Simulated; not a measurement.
## Geometry relaxation, with input and output: LiIn18P18 (charge +1) (part 3 of 3)

The same run, continued: LiIn18P18 (defect cell, 37 atoms in the cell, total charge +1); DFT PBE, scalar-relativistic, plane waves, PAW, no spin polarisation; cutoff 420 eV, 2×2×2 k-mesh, Gaussian smearing of 0.01 eV. The structure derives from a Materials Project entry. It belongs to a series of runs on one base structure; here: Li interstitial, charge +1, atoms relaxed at the host's cell.

## Output, continued
```
--- Relaxed structure (4 steps of the walk, 4 accepted, 0 SCFs on fresh bases) ---
  F+E_penalty+E_count = -114584.22176115 eV   max|allowed force component| = 1.108e-2 eV/Å
  atoms:
    - { symbol: In, position: [0.6108854771612948, 0.27778373541114953, 0.6096142363243332] }
    - { symbol: In, position: [0.27851031731649534, 0.6101111869106426, 0.6095917684836522] }
    - { symbol: In, position: [0.9415728552636452, 0.28249262782867407, 0.2819447547010081] }
    - { symbol: In, position: [0.28336125589148176, 0.28245144313817777, 0.9400819221682213] }
    - { symbol: In, position: [0.6109429311332146, 0.6101816266677444, 0.2771742306340119] }
    - { symbol: In, position: [0.9447585075470982, 0.9438189994836401, 0.6124887624172548] }
    - { symbol: In, position: [0.28339037244900717, 0.9406063738191053, 0.2818568113857983] }
    - { symbol: In, position: [0.9446554543268525, 0.6126594086102966, 0.9433208543330973] }
    - { symbol: In, position: [0.613602195287361, 0.9437654485152489, 0.9434658075485615] }
    - { symbol: In, position: [0.22237866981603888, 0.22135571167261642, 0.5552433622610498] }
    - { symbol: In, position: [0.8909469518576241, 0.5557843126747588, 0.555047167944316] }
    - { symbol: In, position: [0.5564970042091457, 0.2215919785407099, 0.22100430123001738] }
    - { symbol: In, position: [0.8832666873240519, 0.22635342930298025, 0.8820173768116031] }
    - { symbol: In, position: [0.22235510684753942, 0.5557284937412247, 0.2209735663239445] }
    - { symbol: In, position: [0.5566304287725, 0.8902067228010722, 0.5551990262113407] }
    - { symbol: In, position: [0.8835074801354965, 0.8827270242230402, 0.2257419986480686] }
    - { symbol: In, position: [0.5565658559851044, 0.5558147522360339, 0.8895767532905494] }
    - { symbol: In, position: [0.22719511047714858, 0.8824248142341558, 0.882218571555018] }
    - { symbol: P, position: [0.7338776438415057, 0.405859530032586, 0.7323787546267723] }
    - { symbol: P, position: [0.40659622103739235, 0.7330804007401192, 0.7324373585445648] }
    - { symbol: P, position: [0.07087250425588276, 0.403264881174672, 0.40286984181849855] }
    - { symbol: P, position: [0.40414102355704984, 0.40337688334775595, 0.06938528014954165] }
    - { symbol: P, position: [0.733938605765079, 0.733141690071627, 0.4051334232855058] }
    - { symbol: P, position: [0.07001036851136866, 0.06907059102717769, 0.7366392418703915] }
    - { symbol: P, position: [0.4041536481632092, 0.06995643679571409, 0.40279615670719804] }
    - { symbol: P, position: [0.06988564819674414, 0.7369301922971654, 0.06858684659423286] }
    - { symbol: P, position: [0.7377584944237858, 0.06917876995734193, 0.0685951007570319] }
    - { symbol: P, position: [0.34774852672999557, 0.3469745788490075, 0.6777347965498959] }
    - { symbol: P, position: [0.015260334364178896, 0.6801164775266421, 0.6797301420159866] }
    - { symbol: P, position: [0.6791078542384772, 0.3470031169343924, 0.34644661267789395] }
    - { symbol: P, position: [0.014678348861164259, 0.3445312318166091, 0.013287332818647773] }
    - { symbol: P, position: [0.347820232248301, 0.6782270026248778, 0.3464913918175706] }
    - { symbol: P, position: [0.6810675129122279, 0.014523469191330907, 0.6798414673519543] }
    - { symbol: P, position: [0.014753755731048548, 0.013856508605052373, 0.34418277108830087] }
    - { symbol: P, position: [0.6811061593259663, 0.680175382911292, 0.013940166335456472] }
    - { symbol: P, position: [0.34549037370169694, 0.013847732099264293, 0.01335142908061003] }
    - { symbol: Li, position: [0.0834348545338265, 0.0826392029861012, 0.08191153443810054] }
```

## Trajectory as extended XYZ (Å, eV, eV/Å), 4 frames, from step=1 to step=4
```
37
Lattice="6.3094 -3.6427 6.9051 0.0000 7.2855 6.9051 -6.3094 -3.6427 6.9051" Properties=species:S:1:pos:R:3:forces:R:3 step=1 energy=-114584.17183
In    0.0066   -2.4205   10.3432    0.0003   0.0229   0.0272
In   -2.0887    1.2092   10.3430    0.0162  -0.0187   0.0364
In    4.1666   -2.4027   10.3950   -0.0798  -0.0107   0.0853
In   -4.1539   -2.4026   10.3953    0.1365   0.0516   0.1447
In    2.1018    1.2093   10.3426   -0.0246  -0.0191   0.0247
In    2.1014    1.2090   17.2585    0.0144   0.0143   0.0965
In    0.0069    4.8033   10.3951    0.0186  -0.0243   0.0554
In    0.0067   -2.4196   17.2575    0.0210   0.0354   0.0811
In   -2.0882    1.2083   17.2589    0.0447  -0.0034   0.2274
In   -2.1052   -1.2207    6.8917    0.1156   0.0638   0.1247
In    2.1173   -1.2190   13.8232    0.0179  -0.0194   0.0499
In    2.1184   -1.2208    6.8914    0.0101   0.0085   0.0842
In    0.0254   -4.7816   13.7317    0.0556   0.0547   0.2774
In    0.0066    2.4367    6.8908   -0.0019  -0.1834   0.1233
In    0.0065    2.4360   13.8234   -0.0183   0.0247   0.0537
In    4.1367    2.3871   13.7345    0.1759  -0.0296   0.1956
In   -2.1036   -1.2189   13.8228   -0.0100  -0.0104   0.0319
In   -4.1643    2.3521   13.7381    0.2242   0.2280   0.1286
P     0.0069   -2.3823   12.9326    0.0027   0.0050  -0.0422
P    -2.0559    1.1902   12.9322   -0.0386   0.0068  -0.0377
P    -2.0978    1.2133    6.0606   -0.0014  -0.0042  -0.0479
P     2.1112    1.2134    6.0609    0.0159  -0.0258  -0.0479
P     2.0691    1.1901   12.9320   -0.0470  -0.0215  -0.0826
P    -4.1882   -2.4296    6.0548   -0.1408  -0.2370  -0.1143
P     0.0065   -2.4307    6.0608    0.0258   0.0000  -0.0601
P     0.0112    4.8385    6.0482   -0.2353   0.1711  -0.1566
P     4.2463   -2.4350    6.0861   -0.1443  -0.0016  -0.3613
P    -2.0873   -1.2095    9.4798   -0.0009   0.0004  -0.0375
P    -4.1923    2.4239    9.5022   -0.0158   0.0074  -0.0459
P     2.1002   -1.2095    9.4795    0.0050   0.0012  -0.0280
P     0.0125    2.3997    2.6176   -0.0353   0.0880  -0.3894
P     0.0065    2.4171    9.4791    0.0080   0.0083  -0.0405
P     0.0063   -4.8497    9.5024    0.0057  -0.0132  -0.0436
P    -2.0696   -1.2031    2.5778   -0.0233  -0.0004  -0.1393
P     4.2057    2.4236    9.5020    0.0111   0.0022  -0.0294
P     2.0936   -1.1954    2.5852   -0.0394  -0.0977  -0.1546
Li    0.0364    0.0473    1.6707   -0.0681  -0.0741   0.0105
37
Lattice="6.3094 -3.6427 6.9051 0.0000 7.2855 6.9051 -6.3094 -3.6427 6.9051" Properties=species:S:1:pos:R:3:forces:R:3 step=2 energy=-114584.21009
In    0.0104   -2.4172   10.3504   -0.0046  -0.0238   0.0287
In   -2.0831    1.2087   10.3506   -0.0141   0.0280   0.0080
In    4.1658   -2.4034   10.3969    0.0300   0.0203   0.0099
In   -4.1464   -2.3943   10.4007   -0.0429  -0.0493  -0.0475
In    2.1026    1.2087   10.3494    0.0336   0.0364   0.0381
In    2.0973    1.2055   17.2765   -0.0277  -0.0330  -0.0038
In    0.0014    4.7975   10.4005    0.0284  -0.0117  -0.0040
In    0.0148   -2.4223   17.2584   -0.0297   0.0132   0.0237
In   -2.0830    1.2089   17.2609   -0.0220  -0.0214  -0.0891
In   -2.1029   -1.2269    6.9063   -0.0183  -0.0105  -0.0332
In    2.1273   -1.2194   13.8275   -0.0188   0.0396  -0.0123
In    2.1186   -1.2178    6.9074    0.0219  -0.0206  -0.0181
In    0.0051   -4.7822   13.7392   -0.0370  -0.0058  -0.0893
In    0.0092    2.4300    6.8997    0.0023   0.0593  -0.0194
In    0.0099    2.4433   13.8318    0.0338  -0.0398  -0.0177
In    4.1551    2.4010   13.7654   -0.0722  -0.0345  -0.1054
In   -2.1020   -1.2200   13.8282    0.0143   0.0153   0.0302
In   -4.1314    2.3823   13.7563   -0.0184  -0.0485  -0.0053
P     0.0110   -2.3809   12.9341    0.0164   0.0040  -0.0366
P    -2.0507    1.1923   12.9339   -0.0079  -0.0092  -0.0115
P    -2.0931    1.2049    6.0574    0.0131   0.0058  -0.0238
P     2.1165    1.2086    6.0593   -0.0411   0.0459  -0.0253
P     2.0795    1.1980   12.9349   -0.0123  -0.0217   0.0025
P    -4.2141   -2.4492    6.0521    0.0713   0.0895  -0.0160
P     0.0135   -2.4268    6.0580   -0.0480   0.0070   0.0054
P     0.0029    4.8721    6.0414    0.0428  -0.1014   0.0071
P     4.2145   -2.4320    6.0204    0.0303   0.0218   0.1896
P    -2.0805   -1.2069    9.4835   -0.0061  -0.0095  -0.0087
P    -4.1879    2.4255    9.5004    0.0157  -0.0139  -0.0073
P     2.1022   -1.2076    9.4856    0.0001  -0.0092  -0.0315
P     0.0077    2.4046    2.5373   -0.0003  -0.0134   0.2163
P     0.0101    2.4151    9.4791   -0.0109  -0.0072   0.0006
P     0.0114   -4.8484    9.5036   -0.0135   0.0144  -0.0097
P    -2.0846   -1.2104    2.5747    0.0383   0.0455   0.0251
P     4.2111    2.4217    9.5035   -0.0101   0.0028  -0.0455
P     2.0845   -1.2083    2.5703    0.0242   0.0499   0.0267
Li   -0.0043    0.0025    1.6657    0.0390  -0.0146   0.0485
37
Lattice="6.3094 -3.6427 6.9051 0.0000 7.2855 6.9051 -6.3094 -3.6427 6.9051" Properties=species:S:1:pos:R:3:forces:R:3 step=3 energy=-114584.22176
In    0.0080   -2.4222   10.3457    0.0026  -0.0004  -0.0008
In   -2.0889    1.2098   10.3452   -0.0010  -0.0014   0.0029
In    4.1619   -2.3989   10.3991   -0.0032  -0.0001  -0.0076
In   -4.1435   -2.3989   10.3983   -0.0034   0.0022  -0.0037
In    2.1059    1.2103   10.3458   -0.0014  -0.0058   0.0023
In    2.0964    1.2035   17.2700    0.0013   0.0024  -0.0029
In    0.0097    4.7937   10.3980   -0.0074   0.0001  -0.0017
In    0.0084   -2.4139   17.2670    0.0028  -0.0008   0.0069
In   -2.0812    1.2038   17.2684    0.0055   0.0029   0.0044
In   -2.1002   -1.2200    6.8980   -0.0046   0.0020  -0.0012
In    2.1193   -1.2182   13.8224    0.0025  -0.0037  -0.0005
In    2.1168   -1.2178    6.8988    0.0025  -0.0019  -0.0025
In    0.0079   -4.7814   13.7524    0.0029  -0.0111   0.0069
In    0.0087    2.4338    6.8985   -0.0029   0.0012  -0.0039
In    0.0090    2.4355   13.8242    0.0006   0.0012  -0.0007
In    4.1501    2.3904   13.7547    0.0065   0.0043   0.0052
In   -2.1011   -1.2185   13.8236    0.0000  -0.0025  -0.0080
In   -4.1328    2.3876   13.7537   -0.0053   0.0086   0.0047
P     0.0095   -2.3843   12.9271   -0.0056  -0.0025   0.0032
P    -2.0559    1.1916   12.9270   -0.0020  -0.0006   0.0023
P    -2.0947    1.2123    6.0558    0.0020   0.0032   0.0031
P     2.1121    1.2139    6.0551    0.0022  -0.0004   0.0045
P     2.0746    1.1919   12.9277   -0.0008   0.0038  -0.0007
P    -4.2060   -2.4352    6.0469   -0.0007   0.0006   0.0011
P     0.0086   -2.4298    6.0551    0.0038  -0.0028   0.0033
P     0.0082    4.8645    6.0447   -0.0014  -0.0024   0.0023
P     4.2220   -2.4333    6.0456   -0.0018  -0.0015   0.0022
P    -2.0820   -1.2077    9.4769    0.0035  -0.0002  -0.0018
P    -4.1924    2.4233    9.4952    0.0012   0.0048   0.0000
P     2.0989   -1.2077    9.4776    0.0005  -0.0001   0.0008
P     0.0088    2.4082    2.5721   -0.0003  -0.0095  -0.0012
P     0.0084    2.4120    9.4774    0.0022   0.0018  -0.0034
P     0.0077   -4.8516    9.4974    0.0030  -0.0012  -0.0059
P    -2.0785   -1.2066    2.5742    0.0089   0.0046  -0.0043
P     4.2094    2.4235    9.4960   -0.0029   0.0017  -0.0028
P     2.0956   -1.2063    2.5734   -0.0075   0.0047  -0.0075
Li    0.0096   -0.0002    1.7124   -0.0021  -0.0015   0.0055
37
Lattice="6.3094 -3.6427 6.9051 0.0000 7.2855 6.9051 -6.3094 -3.6427 6.9051" Properties=species:S:1:pos:R:3:forces:R:3 step=4 energy=-114584.22176
In    0.0080   -2.4222   10.3457    0.0026  -0.0004  -0.0008
In   -2.0889    1.2098   10.3452   -0.0010  -0.0014   0.0029
In    4.1619   -2.3989   10.3991   -0.0033  -0.0001  -0.0076
In   -4.1435   -2.3989   10.3983   -0.0033   0.0022  -0.0037
In    2.1059    1.2103   10.3458   -0.0014  -0.0058   0.0023
In    2.0964    1.2035   17.2700    0.0013   0.0024  -0.0029
In    0.0097    4.7937   10.3980   -0.0074   0.0001  -0.0017
In    0.0084   -2.4139   17.2670    0.0028  -0.0007   0.0070
In   -2.0812    1.2038   17.2684    0.0055   0.0029   0.0044
In   -2.1002   -1.2200    6.8980   -0.0046   0.0020  -0.0013
In    2.1193   -1.2182   13.8224    0.0024  -0.0037  -0.0006
In    2.1168   -1.2178    6.8988    0.0025  -0.0019  -0.0025
In    0.0079   -4.7814   13.7524    0.0029  -0.0111   0.0069
In    0.0087    2.4338    6.8985   -0.0029   0.0013  -0.0040
In    0.0090    2.4355   13.8242    0.0006   0.0012  -0.0008
In    4.1501    2.3904   13.7547    0.0064   0.0043   0.0052
In   -2.1011   -1.2185   13.8236    0.0000  -0.0025  -0.0081
In   -4.1328    2.3876   13.7537   -0.0053   0.0086   0.0047
P     0.0095   -2.3843   12.9271   -0.0056  -0.0024   0.0032
P    -2.0559    1.1916   12.9270   -0.0020  -0.0006   0.0024
P    -2.0947    1.2123    6.0558    0.0019   0.0032   0.0031
P     2.1121    1.2139    6.0551    0.0022  -0.0004   0.0045
P     2.0746    1.1919   12.9277   -0.0008   0.0039  -0.0007
P    -4.2060   -2.4352    6.0469   -0.0007   0.0006   0.0011
P     0.0086   -2.4298    6.0551    0.0038  -0.0028   0.0033
P     0.0082    4.8645    6.0447   -0.0014  -0.0024   0.0023
P     4.2220   -2.4333    6.0456   -0.0018  -0.0015   0.0021
P    -2.0820   -1.2077    9.4769    0.0035  -0.0002  -0.0018
P    -4.1924    2.4233    9.4952    0.0011   0.0048   0.0000
P     2.0989   -1.2077    9.4776    0.0005  -0.0001   0.0009
P     0.0088    2.4082    2.5721   -0.0003  -0.0095  -0.0012
P     0.0084    2.4120    9.4774    0.0022   0.0018  -0.0033
P     0.0077   -4.8516    9.4974    0.0030  -0.0012  -0.0059
P    -2.0785   -1.2066    2.5742    0.0088   0.0045  -0.0043
P     4.2094    2.4235    9.4960   -0.0028   0.0017  -0.0028
P     2.0956   -1.2063    2.5734   -0.0075   0.0047  -0.0075
Li    0.0096   -0.0002    1.7124   -0.0021  -0.0015   0.0052
```

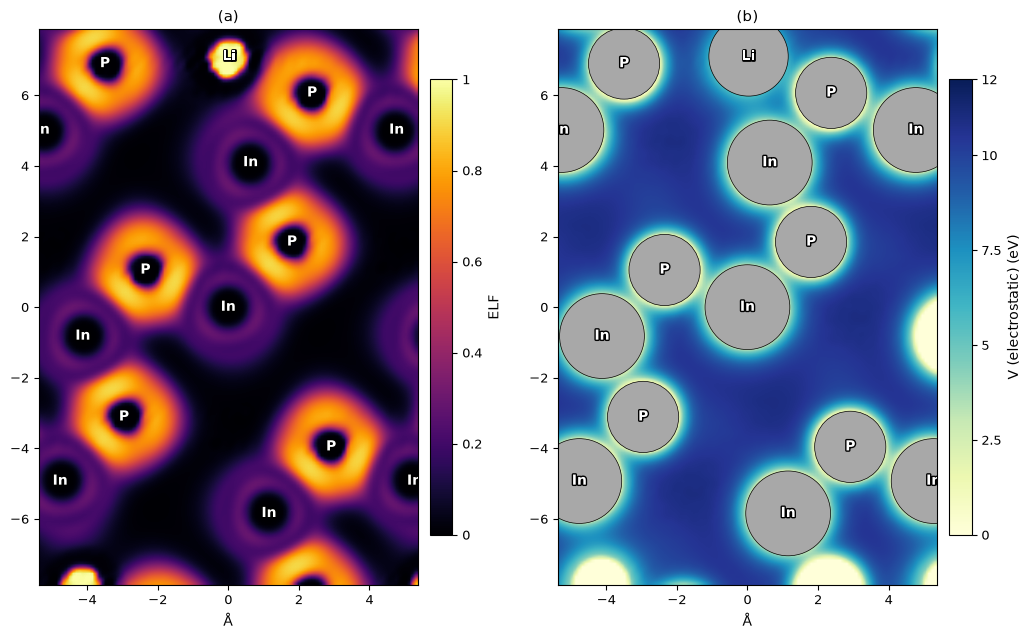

Fig. 1: (a) ELF; (b) electrostatic potential energy of an electron on the (011̄) plane of the calculation cell. Grey discs, where drawn, cover atomic cores. In–P (2.56 Å): the ELF is about 0.55 at the midpoint. Li–P (2.56 Å): the ELF is about 0.70 at the midpoint. In–P (2.58 Å): the ELF is about 0.55 at the midpoint. In–P (2.59 Å): the ELF is about 0.55 at the midpoint. The strong features right at Li lie inside the PAW spheres (semicore, d or f shells) and say nothing about bonding. Outside the cores the potential energy rises away from the atoms and is highest about 2.5 Å from the nearest atoms; outside the discs it spans about 10 eV, and its zero is arbitrary. The plotted fields are those of the smooth pseudo-waves, so they aren't physical inside the PAW spheres.

Cost: the PBE relaxation behind this (37 atoms in its input) took 3.4 min of wall time on 4 threads of Arm Neoverse V1, with a peak memory of 3.5 GiB. Command: `dft run input.yaml --threads 4 --pin off --max-ram 10240MiB --backend cpu --events-out ev --progress --plain --runs-dir out`. The machine was shared, and the program was a development build.
